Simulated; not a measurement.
# Al4Ga2BiN8: nudged elastic band (part 1 of 3)

Al4Ga2BiN8 (defect cell, 15 atoms in the cell), computed with DFT PBE, scalar-relativistic, plane waves, PAW, spin-polarised.

The structure derives from a Materials Project entry. It belongs to a series of runs on one base structure; here: climbing-image band for the jump of Bi by 3.17 A. Figures and captions count atoms from 1; the log counts them from 0 in places.

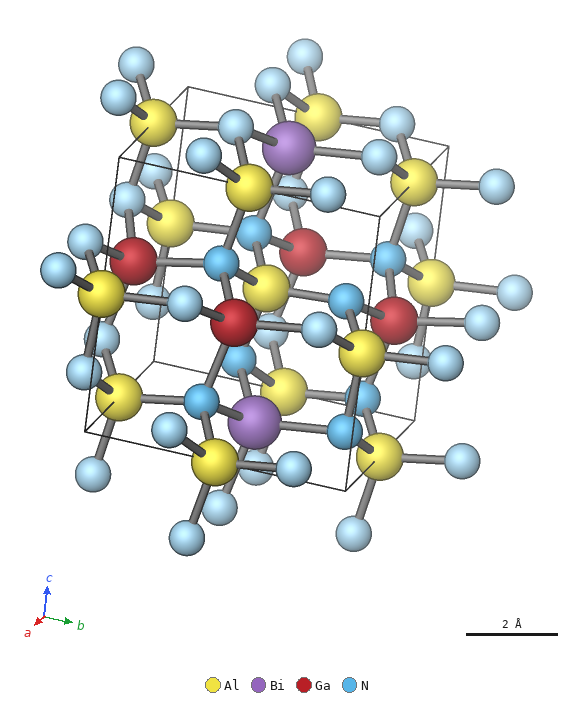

**Figure 1.** The input geometry (ball-and-stick view of the cell of the calculation, seen slightly off an axis; neighbours outside the cell are drawn fainter). An atom can appear more than once, as a periodic image.

**Results in brief**

- outcome: converged
- highest image above the start: 0.517 eV
- highest image above the end: 0.517 eV
- electrons treated: 93
- hardware: 4 threads of Intel Xeon (Granite Rapids), 32 GiB of memory available, shared host
- wall time: 9.4 min (CPU time 25 min)
- peak memory: 2.1 GiB

Spin–orbit coupling is left out, which matters for Bi. The order of the saddle point was not checked.

**The input**
```yaml
crystal:
  lattice:
    - [3.1682734759, 3.1682734759, -4.4631407588]
    - [-3.1682734759, 3.1682734759, 4.4631407588]
    - [3.1682734759, -3.1682734759, 4.4631407588]
  atoms:
    - { symbol: Al, position: [0.5034403998, 0.4995143641, 0.5029866632] }
    - { symbol: Al, position: [0.4965596002, -0.0004537366, -0.0039260357] }
    - { symbol: Al, position: [0.003472299, -0.0004537366, 0.5029866632] }
    - { symbol: Al, position: [-0.003472299, 0.4995143641, -0.0039260357] }
    - { symbol: Bi, position: [0.5, 0.5174783081, 0.0174783081] }
    - { symbol: Ga, position: [0.5, -0.0092127721, 0.4907872279] }
    - { symbol: Ga, position: [0.0, 0.5069508434, 0.5069508434] }
    - { symbol: "N", position: [0.2399944507, 0.3675120646, 0.6075065153] }
    - { symbol: "N", position: [0.2614930612, 0.8551259644, 0.1166190256], spin: 0.32 }
    - { symbol: "N", position: [0.7385069388, 0.8551259644, 0.5936329032], spin: 0.32 }
    - { symbol: "N", position: [0.7600055493, 0.3675120646, 0.1275176139] }
    - { symbol: "N", position: [0.2226613012, 0.3649806342, 0.142319333], spin: 0.12 }
    - { symbol: "N", position: [0.2550837878, 0.8834576086, 0.6283738208] }
    - { symbol: "N", position: [0.7773386988, 0.9196580318, 0.142319333], spin: 0.12 }
    - { symbol: "N", position: [0.7449162122, 0.3732900331, 0.6283738208] }
basis:
  ecutwfc: 420
  xc_grid: 2
kpoints:
  mp_grid: { grid: [3, 3, 3], shift: [0.0, 0.0, 0.0] }
hamiltonian:
  xc: pbe
scf:
  occupations: { method: gaussian, width: 0.02 }
output:
  forces: true
magnetization:
  spin_polarized: true
neb:
  images: 5
  f_tol: 0.05
  max_iterations: 70
  order_check: false
  final_atoms:
    - { symbol: Al, position: [0.503472797, 0.4995474348, 0.5029862523] }
    - { symbol: Al, position: [0.496527203, -0.0004865446, -0.0039253621] }
    - { symbol: Al, position: [0.0034388175, -0.0004865446, 0.5029862523] }
    - { symbol: Al, position: [-0.0034388175, 0.4995474348, -0.0039253621] }
    - { symbol: Bi, position: [0.0, 0.017478993, 0.017478993] }
    - { symbol: Ga, position: [0.5, 0.0069518867, 0.5069518867] }
    - { symbol: Ga, position: [0.0, 0.4907855671, 0.4907855671] }
    - { symbol: "N", position: [0.2385083474, 0.3551247612, 0.5936331086] }
    - { symbol: "N", position: [0.2600059322, 0.8675132061, 0.1275191383] }
    - { symbol: "N", position: [0.7399940678, 0.8675132061, 0.6075072739] }
    - { symbol: "N", position: [0.7614916526, 0.3551247612, 0.1166164138] }
    - { symbol: "N", position: [0.2773402804, 0.4196587409, 0.1423184605] }
    - { symbol: "N", position: [0.2449153971, 0.8732898558, 0.6283744587] }
    - { symbol: "N", position: [0.7226597196, 0.8649781801, 0.1423184605] }
    - { symbol: "N", position: [0.7550846029, 0.3834590615, 0.6283744587] }
```

Command:
```bash
dft run input.yaml --threads 4 --pin off --max-ram 10240MiB --backend cpu --events-out ev --progress --plain --runs-dir out
```

**What the program printed**
```
Warning: neb: disabling space-group detection — the band's intermediate images generally break the endpoint symmetry, so no spatial operation reduces the k-mesh or symmetrises the density, except that a semilocal band can use its path's symmetry ahead of convergence; time reversal is kept, so that k and −k are solved as one point where they differ and the mesh holds both, and exact exchange and, on two spinor components, a DFT+U term hold to it where the run has them: on two components no moment then forms, and a state that bears one, which a typed moment (crystal.atoms[].spin; refused beside efield: under a hybrid functional) reaches, can lie lower, under hf by electronvolts; crystal.symmetry.detect: false (a key that needs symmetry detection or time reversal refuses this as the deck is read) with time_reversal: false beside it drops time reversal too
Engine: dft, x86_64-unknown-linux-gnu
Pseudopotentials: kind: paw
Pseudopotential: Al, paw, valence charge 3, recommended cutoff 420 eV (normal), Al.paw
Pseudopotential: Bi, paw, valence charge 15, recommended cutoff 420 eV (normal), Bi.paw
Pseudopotential: Ga, paw, valence charge 13, recommended cutoff 420 eV (normal), Ga.paw
Pseudopotential: N, paw, valence charge 5, recommended cutoff 420 eV (normal), N.paw
Functional definition: PBE
  parameter kappa = 0.804
  parameter beta = 0.06672455060314922
  exchange = pbe_x(kappa = kappa, mu = beta*pi^2/3)
  correlation = pbe_c(beta = beta)
parallel-image band execution: 4 concurrent image workers
NEB image 0
Crystal: 15 atoms, lattice volume = 179.203 Å³
Basis set: ecut = 420 eV, 3495 PW (Γ), exchange–correlation on 90×90×90 points (8 copies of the dense FFT grid, shifted against one another)
Bands: 62, of which v1, the nominal top of the filled ones, is band 47 counted from 1 (46 counted from 0)
Symmetry: 1 space group operations
k-points: 14 of 27 (time reversal used)
Non-local potential: Al, projectors of the file, l = 0: 2, l = 1: 2, l = 2: 1
Non-local potential: Bi, projectors of the file, l = 0: 2, l = 1: 2, l = 2: 2, l = 3: 2
Non-local potential: Ga, projectors of the file, l = 0: 2, l = 1: 2, l = 2: 3, l = 3: 1
Non-local potential: N, projectors of the file, l = 0: 2, l = 1: 2, l = 2: 1
PAW form: soft (Blöchl's): semilocal exchange-correlation on the pseudo side does not see the compensation charge
PAW one-centre angular grid: Al, 110 points (default); XC on 64 Gauss nodes
PAW one-centre angular grid: Bi, 590 points (default); XC on 64 Gauss nodes
PAW one-centre angular grid: Ga, 590 points (default); XC on 64 Gauss nodes
PAW one-centre angular grid: N, 110 points (default); XC on 64 Gauss nodes
Initial density: superposition of atomic densities (chi_scale 0.1, normalization cell, long waves kept (reshape's long-wave potential 0.07 eV rms))
Starting moments: Σ|m| = 0.88 μB on 4 of 15 sites
Initial wavefunctions: pseudopotential atomic-orbital guess
Functional: x = pbe(κ = 0.804, μ = 0.2195149727645171), c = pbe(β = 0.06672455060314922)
SCF iter   1: F=—  HF=-25197.300800 eV  |F-HF|=—  |Δ(HF+E_count)|=         —  Δρ=5.94e-2 (↑5.84e-2 ↓5.94e-2)  dr2=2.84e1  dr2_m=1.80e-1  M=0.995 μB ∫|m|=1.068 μB  β_m=0.30  ethr=3.10e-3  ⟨swp⟩=6.1  Hψ=6998  notcnv=0  defer=108
preconditioner: auto → Resta (q_TF=auto, 2.446 Å⁻¹)  ε∞=3.7  [insulator: Δε(μ)=0.048 eV  Ē_g=16.277 eV  σ=0.020 eV  W_gap=0.77  n_scr=58 (ndim 8)  ℏωp=26.8 eV  f_vac=0.000  D(μ)=3.77/eV (n_scr^D=14)  ε∞_Penn≈3.7]
spin=Collinear: Resta preconditioning applied to the charge; magnetization (m = ρ↑ − ρ↓) channel mixes plain (no charge-response kernel on spin).
SCF iter   2: F=—  HF=-25191.520703 eV  |F-HF|=—  |Δ(HF+E_count)|=    5.78e0  Δρ=3.29e-2 (↑3.14e-2 ↓3.29e-2)  dr2=7.32e0  dr2_m=8.76e-2  M=1.000 μB ∫|m|=1.067 μB  β_m=0.30  ethr=3.10e-3  ⟨swp⟩=2.9  Hψ=3457  notcnv=0  defer=254
SCF iter   3: F=—  HF=-25189.780148 eV  |F-HF|=—  |Δ(HF+E_count)|=    1.74e0  Δρ=1.69e-2 (↑1.60e-2 ↓1.69e-2)  dr2=1.20e0  dr2_m=4.34e-2  M=1.074 μB ∫|m|=1.136 μB  β_m=1.00  ethr=3.10e-3  ⟨swp⟩=2.3  Hψ=2892  notcnv=0  defer=239
SCF iter   4: F=—  HF=-25189.626772 eV  |F-HF|=—  |Δ(HF+E_count)|=   1.53e-1  Δρ=1.03e-2 (↑9.92e-3 ↓1.03e-2)  dr2=4.20e-1  dr2_m=3.97e-3  M=1.074 μB ∫|m|=1.165 μB  β_m=0.30  ethr=1.29e-3  ⟨swp⟩=2.0  Hψ=1782  notcnv=0  defer=239
SCF iter   5: F=—  HF=-25189.579845 eV  |F-HF|=—  |Δ(HF+E_count)|=   4.69e-2  Δρ=2.92e-3 (↑2.52e-3 ↓2.92e-3)  dr2=2.17e-2  dr2_m=4.72e-3  M=1.074 μB ∫|m|=1.167 μB  β_m=0.30  ethr=4.52e-4  ⟨swp⟩=3.0  Hψ=3097  notcnv=0  defer=239
SCF iter   6: F=—  HF=-25189.588985 eV  |F-HF|=—  |Δ(HF+E_count)|=   9.14e-3  Δρ=1.88e-3 (↑1.88e-3 ↓1.54e-3)  dr2=5.32e-3  dr2_m=2.57e-3  M=1.074 μB ∫|m|=1.170 μB  β_m=0.30  ethr=2.34e-5  ⟨swp⟩=2.8  Hψ=2837  notcnv=0  defer=239
SCF iter   7: F=—  HF=-25189.593543 eV  |F-HF|=—  |Δ(HF+E_count)|=   4.56e-3  Δρ=1.23e-3 (↑1.23e-3 ↓9.41e-4)  dr2=1.15e-3  dr2_m=1.58e-3  M=1.074 μB ∫|m|=1.172 μB  β_m=0.30  ethr=5.72e-6  ⟨swp⟩=2.0  Hψ=2382  notcnv=0  defer=239
Mixer restart at iter 7: flushing history
spin-set hold released at iteration 7 (site moments contracting): the magnetisation degrees of freedom join the quasi-Newton model from the next iteration; the mixer history was flushed
SCF iter   8: F=—  HF=-25189.594736 eV  |F-HF|=—  |Δ(HF+E_count)|=   1.19e-3  Δρ=8.81e-4 (↑8.81e-4 ↓8.57e-4)  dr2=4.71e-4  dr2_m=1.07e-3  M=1.074 μB ∫|m|=1.173 μB  β_m=0.65  ethr=1.23e-6  ⟨swp⟩=1.7  Hψ=1716  notcnv=0  defer=239
SCF iter   9: F=—  HF=-25189.596537 eV  |F-HF|=—  |Δ(HF+E_count)|=   1.80e-3  Δρ=4.46e-4 (↑4.46e-4 ↓2.33e-4)  dr2=5.06e-4  dr2_m=9.41e-5  M=1.074 μB ∫|m|=1.178 μB  β_m=0.63  ethr=5.07e-7  ⟨swp⟩=2.5  Hψ=2705  notcnv=0  defer=239
SCF iter  10: F=—  HF=-25189.596621 eV  |F-HF|=—  |Δ(HF+E_count)|=   8.39e-5  Δρ=7.16e-5 (↑5.83e-5 ↓7.16e-5)  dr2=1.93e-5  dr2_m=3.42e-6  M=1.074 μB ∫|m|=1.180 μB  β_m=0.82  ethr=5.07e-7  ⟨swp⟩=2.0  Hψ=2302  notcnv=0  defer=239
SCF iter  11: F=—  HF=-25189.596532 eV  |F-HF|=—  |Δ(HF+E_count)|=   8.82e-5  Δρ=1.03e-4 (↑4.53e-5 ↓1.03e-4)  dr2=4.88e-5  dr2_m=2.29e-6  M=1.074 μB ∫|m|=1.180 μB  β_m=0.82  ethr=2.08e-8  ⟨swp⟩=2.0  Hψ=2647  notcnv=0  defer=239
SCF iter  12: F=—  HF=-25189.596527 eV  |F-HF|=—  |Δ(HF+E_count)|=   5.26e-6  Δρ=2.52e-5 (↑1.51e-5 ↓2.52e-5)  dr2=3.02e-6  dr2_m=1.34e-7  M=1.074 μB ∫|m|=1.180 μB  β_m=0.69  ethr=2.08e-8  ⟨swp⟩=2.0  Hψ=2136  notcnv=0  defer=239
SCF iter  13: F=—  HF=-25189.596527 eV  |F-HF|=—  |Δ(HF+E_count)|=   3.33e-7  Δρ=1.06e-5 (↑5.71e-6 ↓1.06e-5)  dr2=4.70e-7  dr2_m=3.20e-8  M=1.074 μB ∫|m|=1.180 μB  β_m=0.68  ethr=3.25e-9  ⟨swp⟩=2.8  Hψ=2624  notcnv=0  defer=239
SCF iter  14: F=—  HF=-25189.596527 eV  |F-HF|=—  |Δ(HF+E_count)|=   3.38e-8  Δρ=7.37e-6 (↑3.42e-6 ↓7.37e-6)  dr2=2.35e-7  dr2_m=1.37e-8  M=1.074 μB ∫|m|=1.180 μB  β_m=0.59  ethr=5.05e-10  ⟨swp⟩=2.1  Hψ=2131  notcnv=0  defer=239
iter 15 did not close the SCF: its close was put off for a magnetic moment that had not settled (scf_convergence_deferred on its scf_iter line)
SCF iter  15: F=-25189.596527 eV  HF=-25189.596527 eV  |F-HF|=9.90e-10  |Δ(HF+E_count)|=   1.29e-8  Δρ=2.07e-6 (↑1.20e-6 ↓2.07e-6)  dr2=1.39e-8  dr2_m=1.70e-9  M=1.074 μB ∫|m|=1.180 μB  β_m=0.70  ethr=1.08e-10  ⟨swp⟩=2.4  Hψ=5008  notcnv=0
SCF iter  16: F=-25189.596527 eV  HF=-25189.596527 eV  |F-HF|=1.56e-10  |Δ(HF+E_count)|=   5.91e-9  Δρ=7.76e-7 (↑5.24e-7 ↓7.76e-7)  dr2=2.63e-9  dr2_m=2.10e-10  M=1.074 μB ∫|m|=1.180 μB  ethr=1.49e-11  ⟨swp⟩=2.0  Hψ=4447  notcnv=0
SCF 1 converged in 16 iterations: F = -25189.596527 eV  dr2 = 2.63e-9
  greatest PAW one-centre occupation: 0.996 electrons in one spin orbital (limit 2), on the Ga atom at site 5 (counted from 0), in its partial waves of l = 2
NSCF: frozen V_eff on 14 k-points
NEB image 6
SCF iter   1: F=—  HF=-25197.256362 eV  |F-HF|=—  |Δ(HF+E_count)|=         —  Δρ=5.96e-2 (↑5.87e-2 ↓5.96e-2)  dr2=2.86e1  dr2_m=2.05e-1  M=0.819 μB ∫|m|=0.945 μB  β_m=0.30  ethr=3.10e-3  ⟨swp⟩=6.1  Hψ=6954  notcnv=0  defer=111
preconditioner: auto → Resta (q_TF=auto, 2.446 Å⁻¹)  ε∞=3.7  [insulator: Δε(μ)=0.027 eV  Ē_g=16.264 eV  σ=0.020 eV  W_gap=0.55  n_scr=58 (ndim 8)  ℏωp=26.8 eV  f_vac=0.000  D(μ)=6.60/eV (n_scr^D=58)  ε∞_Penn≈3.7]
spin=Collinear: Resta preconditioning applied to the charge; magnetization (m = ρ↑ − ρ↓) channel mixes plain (no charge-response kernel on spin).
SCF iter   2: F=—  HF=-25191.459144 eV  |F-HF|=—  |Δ(HF+E_count)|=    5.80e0  Δρ=3.47e-2 (↑3.07e-2 ↓3.47e-2)  dr2=7.60e0  dr2_m=6.32e-2  M=0.345 μB ∫|m|=0.495 μB  β_m=0.30  ethr=3.10e-3  ⟨swp⟩=2.9  Hψ=3462  notcnv=0  defer=242
SCF iter   3: F=—  HF=-25189.787384 eV  |F-HF|=—  |Δ(HF+E_count)|=    1.67e0  Δρ=2.00e-2 (↑1.94e-2 ↓2.00e-2)  dr2=2.50e0  dr2_m=8.55e-2  M=0.884 μB ∫|m|=0.960 μB  β_m=0.30  ethr=3.10e-3  ⟨swp⟩=2.0  Hψ=2833  notcnv=0  defer=252
SCF iter   4: F=—  HF=-25189.543752 eV  |F-HF|=—  |Δ(HF+E_count)|=   2.44e-1  Δρ=1.57e-2 (↑1.24e-2 ↓1.57e-2)  dr2=5.62e-1  dr2_m=1.03e-1  M=0.928 μB ∫|m|=1.009 μB  β_m=0.30  ethr=2.68e-3  ⟨swp⟩=2.0  Hψ=1809  notcnv=0  defer=252
SCF iter   5: F=—  HF=-25189.498501 eV  |F-HF|=—  |Δ(HF+E_count)|=   4.53e-2  Δρ=8.28e-3 (↑8.28e-3 ↓7.78e-3)  dr2=2.71e-2  dr2_m=9.80e-2  M=1.074 μB ∫|m|=1.143 μB  β_m=0.30  ethr=6.04e-4  ⟨swp⟩=3.0  Hψ=3250  notcnv=0  defer=250
SCF iter   6: F=—  HF=-25189.539532 eV  |F-HF|=—  |Δ(HF+E_count)|=   4.10e-2  Δρ=6.33e-3 (↑6.33e-3 ↓6.14e-3)  dr2=1.04e-2  dr2_m=5.97e-2  M=1.074 μB ∫|m|=1.145 μB  β_m=0.30  ethr=2.91e-5  ⟨swp⟩=2.2  Hψ=2356  notcnv=0  defer=247
Mixer restart at iter 6: flushing history
spin-set hold released at iteration 6 (site moments contracting): the magnetisation degrees of freedom join the quasi-Newton model from the next iteration; the mixer history was flushed
SCF iter   7: F=—  HF=-25189.561847 eV  |F-HF|=—  |Δ(HF+E_count)|=   2.23e-2  Δρ=4.87e-3 (↑4.81e-3 ↓4.87e-3)  dr2=6.13e-3  dr2_m=3.61e-2  M=1.074 μB ∫|m|=1.148 μB  β_m=0.65  ethr=1.12e-5  ⟨swp⟩=2.0  Hψ=2317  notcnv=0  defer=247
SCF iter   8: F=—  HF=-25189.596327 eV  |F-HF|=—  |Δ(HF+E_count)|=   3.45e-2  Δρ=6.01e-4 (↑6.01e-4 ↓2.98e-4)  dr2=7.89e-4  dr2_m=1.59e-4  M=1.074 μB ∫|m|=1.175 μB  β_m=0.68  ethr=6.59e-6  ⟨swp⟩=3.0  Hψ=3043  notcnv=0  defer=247
SCF iter   9: F=—  HF=-25189.596423 eV  |F-HF|=—  |Δ(HF+E_count)|=   9.58e-5  Δρ=2.64e-4 (↑1.61e-4 ↓2.64e-4)  dr2=2.77e-4  dr2_m=3.91e-5  M=1.074 μB ∫|m|=1.178 μB  β_m=0.70  ethr=8.49e-7  ⟨swp⟩=2.0  Hψ=2816  notcnv=0  defer=247
SCF iter  10: F=—  HF=-25189.596435 eV  |F-HF|=—  |Δ(HF+E_count)|=   1.20e-5  Δρ=1.37e-4 (↑1.02e-4 ↓1.37e-4)  dr2=9.00e-5  dr2_m=8.66e-6  M=1.074 μB ∫|m|=1.179 μB  β_m=0.68  ethr=2.98e-7  ⟨swp⟩=2.4  Hψ=2227  notcnv=0  defer=247
SCF iter  11: F=—  HF=-25189.596529 eV  |F-HF|=—  |Δ(HF+E_count)|=   9.40e-5  Δρ=1.01e-4 (↑5.37e-5 ↓1.01e-4)  dr2=4.72e-5  dr2_m=2.97e-6  M=1.074 μB ∫|m|=1.179 μB  β_m=0.57  ethr=9.67e-8  ⟨swp⟩=2.0  Hψ=2287  notcnv=0  defer=247
SCF iter  12: F=—  HF=-25189.596527 eV  |F-HF|=—  |Δ(HF+E_count)|=   2.17e-6  Δρ=3.36e-5 (↑2.55e-5 ↓3.36e-5)  dr2=6.50e-6  dr2_m=3.88e-7  M=1.074 μB ∫|m|=1.180 μB  β_m=0.54  ethr=5.07e-8  ⟨swp⟩=1.9  Hψ=1542  notcnv=0  defer=247
SCF iter  13: F=—  HF=-25189.596526 eV  |F-HF|=—  |Δ(HF+E_count)|=   3.19e-7  Δρ=1.14e-5 (↑8.23e-6 ↓1.14e-5)  dr2=5.72e-7  dr2_m=5.46e-8  M=1.074 μB ∫|m|=1.180 μB  β_m=0.68  ethr=6.99e-9  ⟨swp⟩=2.2  Hψ=2000  notcnv=0  defer=247
iter 14 did not close the SCF: its close was put off for a magnetic moment that had not settled (scf_convergence_deferred on its scf_iter line)
SCF iter  14: F=-25189.596527 eV  HF=-25189.596527 eV  |F-HF|=7.65e-9  |Δ(HF+E_count)|=   1.60e-7  Δρ=3.68e-6 (↑2.97e-6 ↓3.68e-6)  dr2=6.70e-8  dr2_m=4.04e-9  M=1.074 μB ∫|m|=1.180 μB  β_m=0.68  ethr=1.08e-10  ⟨swp⟩=3.0  Hψ=5934  notcnv=0
SCF iter  15: F=-25189.596527 eV  HF=-25189.596527 eV  |F-HF|=9.82e-10  |Δ(HF+E_count)|=   2.31e-8  Δρ=1.10e-6 (↑7.43e-7 ↓1.10e-6)  dr2=6.87e-9  dr2_m=3.09e-10  M=1.074 μB ∫|m|=1.180 μB  ethr=7.20e-11  ⟨swp⟩=2.0  Hψ=5303  notcnv=0
SCF 2 converged in 15 iterations: F = -25189.596527 eV  dr2 = 6.87e-9
[... from here on the iterations of each SCF are left out, up to the last one ...]
NSCF: frozen V_eff on 14 k-points
NEB end point (image 0): max|allowed force component| = 1.314e-2 eV/Å (the criterion of neb.relax_end_points is 1.000e-2)
NEB end point (image 6): max|allowed force component| = 1.315e-2 eV/Å (the criterion of neb.relax_end_points is 1.000e-2)
NEB image 5
Initial density: handed on by an earlier stage of this run
Starting moments: Σ|m| = 0.88 μB on 4 of 15 sites; this step starts from the density that it was given
Initial wavefunctions: those handed on with the density
preconditioner: auto → Resta (q_TF=auto, 2.446 Å⁻¹)  ε∞=3.9  [insulator: Δε(μ)=0.186 eV  Ē_g=15.684 eV  σ=0.020 eV  W_gap=0.58  n_scr=58 (ndim 8)  ℏωp=26.8 eV  f_vac=0.007  D(μ)=2.97/eV (n_scr^D=14)  ε∞_Penn≈3.9]
spin=Collinear: Resta preconditioning applied to the charge; magnetization (m = ρ↑ − ρ↓) channel mixes plain (no charge-response kernel on spin).
SCF 3 converged in 12 iterations: F = -25184.926645 eV  dr2 = 1.51e-8
NEB image 1
preconditioner: auto → Resta (q_TF=auto, 2.446 Å⁻¹)  ε∞=3.9  [insulator: Δε(μ)=0.187 eV  Ē_g=15.684 eV  σ=0.020 eV  W_gap=0.58  n_scr=58 (ndim 8)  ℏωp=26.8 eV  f_vac=0.007  D(μ)=2.95/eV (n_scr^D=14)  ε∞_Penn≈3.9]
spin=Collinear: Resta preconditioning applied to the charge; magnetization (m = ρ↑ − ρ↓) channel mixes plain (no charge-response kernel on spin).
SCF 4 converged in 13 iterations: F = -25184.926637 eV  dr2 = 4.51e-9
NEB image 4
preconditioner: auto → Kerker (q_TF=auto, 2.446 Å⁻¹)  [metal: Δε(μ)=0.013 eV  Ē_g=14.643 eV  σ=0.020 eV  W_gap=0.33  n_scr=58 (ndim 8)  ℏωp=25.9 eV  f_vac=0.005  D(μ)=5.88/eV (n_scr^D=58)]
spin=Collinear: Kerker preconditioning applied to the charge; magnetization (m = ρ↑ − ρ↓) channel mixes plain (no charge-response kernel on spin).
SCF 5 converged in 14 iterations: F = -25162.124746 eV  dr2 = 4.86e-8
NEB image 2
preconditioner: auto → Kerker (q_TF=auto, 2.446 Å⁻¹)  [metal: Δε(μ)=0.013 eV  Ē_g=14.643 eV  σ=0.020 eV  W_gap=0.33  n_scr=58 (ndim 8)  ℏωp=25.9 eV  f_vac=0.005  D(μ)=5.99/eV (n_scr^D=58)]
spin=Collinear: Kerker preconditioning applied to the charge; magnetization (m = ρ↑ − ρ↓) channel mixes plain (no charge-response kernel on spin).
SCF 6 converged in 14 iterations: F = -25162.124696 eV  dr2 = 5.17e-8
```
